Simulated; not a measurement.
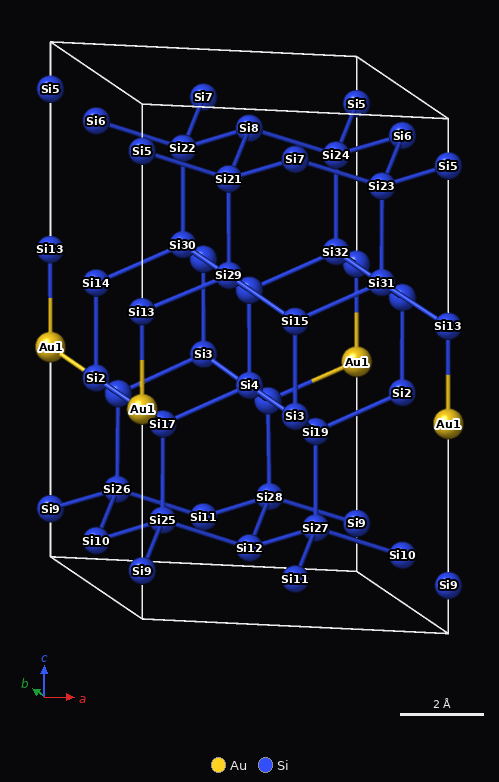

**Figure 1.** The structure (ball-and-stick view of the cell of the calculation, seen slightly off an axis; atoms are numbered from 1 in the order of the input). An atom can appear more than once, as a periodic image.

# AuSi31: one change and its effect

System: AuSi31 (defect cell, 32 atoms in the cell, total charge +1).
Method of the first run: DFT PBE, scalar-relativistic, plane waves, PAW, spin-polarised.

The structure derives from an entry of the Crystallography Open Database. Text and figures count atoms from 1; the logs count them from 0 in places.

**The input, the first run**
```yaml
crystal:
  lattice:
    - [7.5896, 0.0, 0.0]
    - [-3.7948, 6.572786, 0.0]
    - [0.0, 0.0, 12.7099]
  atoms:
    - { symbol: Au, position: [-7.40013e-05, -0.0005334394, 0.4074048684], spin: 0.2 }
    - { symbol: Si, position: [-0.0006721466, 0.4997185233, 0.4075190211] }
    - { symbol: Si, position: [0.5003169379, 0.0008294889, 0.407520008] }
    - { symbol: Si, position: [0.5001628171, 0.4997560682, 0.4074786308] }
    - { symbol: Si, position: [-7.36207e-05, -1.33385e-05, 0.9085398549] }
    - { symbol: Si, position: [-1.82071e-05, 0.5000163591, 0.9069217493] }
    - { symbol: Si, position: [0.4998466095, 2.03143e-05, 0.9068995116] }
    - { symbol: Si, position: [0.4998469647, 0.5001097297, 0.9069563089] }
    - { symbol: Si, position: [0.0002779941, -8.24006e-05, 0.0934806448] }
    - { symbol: Si, position: [-2.38255e-05, 0.4998533972, 0.0917436369] }
    - { symbol: Si, position: [0.5003201395, 0.0002165455, 0.0917520122] }
    - { symbol: Si, position: [0.5001653787, 0.5000236416, 0.0918426939] }
    - { symbol: Si, position: [-0.0005858923, 0.0003542912, 0.5968605048], spin: 0.08 }
    - { symbol: Si, position: [-9.52972e-05, 0.5003025626, 0.5923483146] }
    - { symbol: Si, position: [0.4995447588, -3.30015e-05, 0.5923224663] }
    - { symbol: Si, position: [0.4997329131, 0.5001884756, 0.5923069239] }
    - { symbol: Si, position: [0.1698615675, 0.3400648162, 0.3424683541], spin: 0.2 }
    - { symbol: Si, position: [0.1703411332, 0.8297177831, 0.3422525292], spin: 0.2 }
    - { symbol: Si, position: [0.6666448682, 0.3334822099, 0.3427539068] }
    - { symbol: Si, position: [0.6595384769, 0.8299414339, 0.3424339271], spin: 0.2 }
    - { symbol: Si, position: [0.3328754085, 0.1666159553, 0.8441635342] }
    - { symbol: Si, position: [0.3332604166, 0.6667579261, 0.8431949146] }
    - { symbol: Si, position: [0.8333649397, 0.1664852609, 0.8442448038] }
    - { symbol: Si, position: [0.8333767636, 0.6669716164, 0.8441975976] }
    - { symbol: Si, position: [0.16751037, 0.3348721905, 0.1560109601] }
    - { symbol: Si, position: [0.1677697598, 0.8323661824, 0.1559370938] }
    - { symbol: Si, position: [0.6668063467, 0.333398288, 0.1555268905] }
    - { symbol: Si, position: [0.6653807412, 0.8326718779, 0.1560031104] }
    - { symbol: Si, position: [0.3333237313, 0.1670053738, 0.6565134898] }
    - { symbol: Si, position: [0.3330839414, 0.6667592888, 0.6558857038] }
    - { symbol: Si, position: [0.8326135176, 0.1671853849, 0.6566689945] }
    - { symbol: Si, position: [0.8328554815, 0.6664798938, 0.6565720206] }
magnetization:
  spin_polarized: true
total_charge: 1
basis:
  ecutwfc: 420
  fft_grid_basis: typed
kpoints:
  mp_grid: { grid: [3, 3, 1] }
hamiltonian:
  xc: pbe
  pseudopotentials: { kind: paw }
scf:
  occupations: { method: gaussian, width: 0.05 }
output:
  forces: true
  stress: false
  eigenvalues: true
  bader: true
  write_density: true
  volumetric_format: npy
  populations: true
```

Command:
```bash
dft run input.yaml --threads 4 --pin off --max-ram 10240MiB --backend cpu --events-out ev --progress --plain --runs-dir out
```

Hardware: 4 threads of AMD EPYC (Zen 5), 32 GiB of memory available, shared host.

**Output, shortened to warnings, some set-up lines, iterations and results (the first run)**
```
WARN: the starting moments were not kept: the SCF closed with an absolute magnetisation of 3.5e-5 μB, where they sum to 0.88 μB in size (5 sites). That is at most 0.1 of that sum. Measured as dr2_m measures the in/out step, that magnetisation stands 1.2e-11 eV from none, at or under the dr2_threshold of 1.0e-7 eV: it is no larger than a step whose dr2_m would equal this threshold. The system may …
Basis set: ecut = 420 eV, 12427 PW (Γ), exchange–correlation on 108×108×180 points (8 copies of the dense FFT grid, shifted against one another)
Symmetry: 1 space group operations
k-points: 5 of 9 (time reversal used)
Initial density: superposition of atomic densities (chi_scale 0.1, normalization cell, long waves kept (reshape's long-wave potential 0.66 eV rms))
[...]
SCF iter   1: F=—  HF=-32883.405072 eV  |F-HF|=—  |Δ(HF+E_count)|=         —  Δρ=5.90e-2 (↑5.51e-2 ↓5.90e-2)  dr2=2.78e2  dr2_m=6.42e-2  M=0.819 μB ∫|m|=0.845 μB  β_m=0.30  …
SCF iter   2: F=—  HF=-32867.728853 eV  |F-HF|=—  |Δ(HF+E_count)|=    1.57e1  Δρ=2.07e-2 (↑1.96e-2 ↓2.07e-2)  dr2=1.80e1  dr2_m=3.97e-2  M=0.207 μB ∫|m|=0.251 μB  β_m=0.30  …
SCF iter   3: F=—  HF=-32865.752583 eV  |F-HF|=—  |Δ(HF+E_count)|=    1.98e0  Δρ=1.41e-2 (↑1.35e-2 ↓1.41e-2)  dr2=7.10e0  dr2_m=2.13e-2  M=0.206 μB ∫|m|=0.248 μB  β_m=0.30  …
SCF iter   4: F=—  HF=-32864.501044 eV  |F-HF|=—  |Δ(HF+E_count)|=    1.25e0  Δρ=4.52e-3 (↑4.52e-3 ↓4.13e-3)  dr2=7.89e-1  dr2_m=1.36e-2  M=0.031 μB ∫|m|=0.107 μB  β_m=0.30  …
SCF iter   5: F=—  HF=-32864.417596 eV  |F-HF|=—  |Δ(HF+E_count)|=   8.34e-2  Δρ=1.75e-3 (↑1.61e-3 ↓1.75e-3)  dr2=1.05e-1  dr2_m=5.94e-3  M=0.099 μB ∫|m|=0.131 μB  β_m=0.30  …
[... 7 lines ...]
SCF iter  13: F=—  HF=-32864.449494 eV  |F-HF|=—  |Δ(HF+E_count)|=   5.16e-6  Δρ=8.06e-6 (↑7.65e-6 ↓8.06e-6)  dr2=7.82e-7  dr2_m=2.65e-7  M=0.002 μB ∫|m|=0.003 μB  β_m=0.84  …
SCF iter  14: F=—  HF=-32864.449496 eV  |F-HF|=—  |Δ(HF+E_count)|=   2.13e-6  Δρ=2.56e-6 (↑2.56e-6 ↓2.31e-6)  dr2=1.45e-7  dr2_m=2.07e-8  M=0.000 μB ∫|m|=0.001 μB  β_m=0.86  …
SCF iter  15: F=—  HF=-32864.449496 eV  |F-HF|=—  |Δ(HF+E_count)|=   1.55e-7  Δρ=5.92e-7 (↑3.60e-7 ↓5.92e-7)  dr2=8.21e-9  dr2_m=5.84e-10  M=0.000 μB ∫|m|=0.000 μB  β_m=0.87  …
SCF iter  16: F=-32864.449496 eV  HF=-32864.449496 eV  |F-HF|=8.29e-10  |Δ(HF+E_count)|=   1.77e-9  Δρ=1.93e-7 (↑1.93e-7 ↓1.33e-7)  dr2=1.38e-9  dr2_m=6.03e-11  M=0.000 μB …
SCF 1 converged in 16 iterations: F = -32864.449496 eV  dr2 = 1.38e-9
WARN: the starting moments were not kept: the SCF closed with an absolute magnetisation of 3.5e-5 μB, where they sum to 0.88 μB in size (5 sites). That is at most 0.1 of that sum. Measured as dr2_m measures the in/out step, that magnetisation stands 1.2e-11 eV from none, at or under the …
SCF converged after 16 iterations
Magnetization: 0.0000 μB (71.0000 up, 71.0000 down)
Absolute magnetization: 0.0000 μB (∫|ρ↑−ρ↓|, with the PAW one-centre terms)
Spin contamination: 0.0000 ħ² per cell (⟨S²⟩ above its minimum at these occupations)
[...]
```

For the second run the input was changed thus:
```diff
-total_charge: 1
```

What does this change do to the results?

The total energies belong to different systems, so their difference says nothing on which is more stable or more accurate. The net moment of the cell goes from 0.00 to 0.78 μB. The largest force goes from 0.295 to 0.038 eV/Å. A charged cell is computed with a uniform neutralising background, so its energy and pressure depend on the cell and aren't those of a real crystal. The SCF takes 15 iterations against 16.

**Output, shortened to warnings, some set-up lines, iterations and results (the second run)**
```
Basis set: ecut = 420 eV, 12427 PW (Γ), exchange–correlation on 108×108×180 points (8 copies of the dense FFT grid, shifted against one another)
Symmetry: 1 space group operations
k-points: 5 of 9 (time reversal used)
Initial density: superposition of atomic densities (chi_scale 0.1, normalization cell, long waves kept (reshape's long-wave potential 0.66 eV rms))
[...]
SCF iter   1: F=—  HF=-32887.906257 eV  |F-HF|=—  |Δ(HF+E_count)|=         —  Δρ=7.75e-2 (↑7.75e-2 ↓7.41e-2)  dr2=5.65e2  dr2_m=2.99e-2  M=0.083 μB ∫|m|=0.201 μB  β_m=0.30  …
SCF iter   2: F=—  HF=-32864.544278 eV  |F-HF|=—  |Δ(HF+E_count)|=    2.34e1  Δρ=2.77e-2 (↑2.56e-2 ↓2.77e-2)  dr2=3.66e1  dr2_m=1.51e-2  M=0.196 μB ∫|m|=0.256 μB  β_m=0.30  …
SCF iter   3: F=—  HF=-32860.151537 eV  |F-HF|=—  |Δ(HF+E_count)|=    4.39e0  Δρ=1.83e-2 (↑1.71e-2 ↓1.83e-2)  dr2=1.22e1  dr2_m=7.76e-3  M=0.220 μB ∫|m|=0.251 μB  β_m=0.30  …
SCF iter   4: F=—  HF=-32859.957667 eV  |F-HF|=—  |Δ(HF+E_count)|=   1.94e-1  Δρ=1.71e-2 (↑1.71e-2 ↓1.64e-2)  dr2=1.42e1  dr2_m=2.64e-3  M=0.300 μB ∫|m|=0.314 μB  β_m=0.30  …
SCF iter   5: F=—  HF=-32857.891300 eV  |F-HF|=—  |Δ(HF+E_count)|=    2.07e0  Δρ=4.89e-3 (↑4.89e-3 ↓4.27e-3)  dr2=8.39e-1  dr2_m=2.36e-3  M=0.346 μB ∫|m|=0.362 μB  β_m=0.30  …
[... 6 lines ...]
SCF iter  12: F=—  HF=-32857.802536 eV  |F-HF|=—  |Δ(HF+E_count)|=   1.24e-5  Δρ=1.30e-5 (↑1.30e-5 ↓1.16e-5)  dr2=1.32e-5  dr2_m=4.96e-7  M=0.775 μB ∫|m|=0.819 μB  β_m=0.95  …
SCF iter  13: F=—  HF=-32857.802729 eV  |F-HF|=—  |Δ(HF+E_count)|=   1.93e-4  Δρ=2.64e-6 (↑2.64e-6 ↓2.63e-6)  dr2=3.75e-7  dr2_m=1.12e-8  M=0.775 μB ∫|m|=0.818 μB  β_m=0.97  …
SCF iter  14: F=—  HF=-32857.802729 eV  |F-HF|=—  |Δ(HF+E_count)|=   1.34e-7  Δρ=1.06e-6 (↑8.71e-7 ↓1.06e-6)  dr2=7.22e-8  dr2_m=7.65e-10  M=0.775 μB ∫|m|=0.818 μB  β_m=0.99  …
SCF iter  15: F=-32857.802729 eV  HF=-32857.802729 eV  |F-HF|=4.87e-10  |Δ(HF+E_count)|=   2.31e-8  Δρ=2.92e-7 (↑2.92e-7 ↓2.63e-7)  dr2=4.46e-9  dr2_m=1.11e-10  M=0.775 μB …
SCF 1 converged in 15 iterations: F = -32857.802729 eV  dr2 = 4.46e-9
SCF converged after 15 iterations
Magnetization: 0.7750 μB (71.8875 up, 71.1125 down)
Absolute magnetization: 0.8217 μB (∫|ρ↑−ρ↓|, with the PAW one-centre terms)
Spin contamination: 0.0023 ħ² per cell (⟨S²⟩ above its minimum at these occupations)
Per-site moments (μB) at R_I (Å): [(0.045920208573352786, 0.9835019524401288), (0.0013510200465420787, 0.958104229661493), (0.0013585915684866607, 0.9580353926849707), (0.00132226530891803, 0.9581431844725312), (-0.000594760588759947, 0.9637492618142185), (0.00779427017701393, 0.9621483571099454), …
Free energy (F): -32857.802729 eV
Harris-Foulkes:  -32857.802729 eV  (|F-HF|=4.87e-10)
Internal energy: -32857.796616 eV  (E = F + TS)
E sigma→0 (E₀):  -32857.799673 eV
Entropy (-TS):   -0.006113 eV (-0.191 meV/atom)
Fermi energy:    6.739281 eV
--- Per-component energies (eV) ---
  E_band       = -293.111570
  E_kinetic    = 1862.929630
  E_local      = -5196.804245  (includes V_loc(G=0)·N_el)
  E_nonlocal   = 878.546011
  E_hartree    = 2164.281018
  E_xc         = -1943.194760
  E_vxc        = -1729.960097  (∫ρ·V_xc dr)
  E_paw        = -25601.771349  (= ΣΔE_a)
  E_vpaw       = -436.387513  (= ΣTr[D̂ρ^β])
  E_aug_tail   = 0.001653  (compensation charges beyond the density's cutoff)
  E_ewald      = -5021.784573
  E_smearing   = -0.006113  (= −TS)
  E_closure    = 0.000000  (closes the sum)
  Σ components = -32857.802729   (vs F -32857.802729, Δ=0.00e0)
--- Forces (eV/Å), atoms counted from 1 ---
  atom   1  Au    -0.00410019     0.01190823     0.01517400
  atom   2  Si     0.00283004     0.00140569     0.00455366
[...]
```

**The two runs side by side**

```csv
quantity,the first run,the second run
outcome,converged,converged
free energy per atom (eV),−1027.0140,−1026.8063
gap on the mesh (eV),0.00,0.00
net moment of the cell (μB),0.00,0.78
absolute moment of the cell (μB),0.00,0.82
largest force (eV/Å),0.295,0.038
SCF iterations,16,15
irreducible k-points,5,5
plane waves at Γ,12427,12427
wall time (shared host),91 s,91 s
```

For both runs: Spin–orbit coupling is left out, which matters for Au. The k-point mesh may be coarse for a cell of this size, so the results may not be converged. For the first run: Warnings: starting moments were lost or changed. The cell is charged and computed with a neutralising background, so its energy and pressure depend on the cell and aren't those of a real crystal.
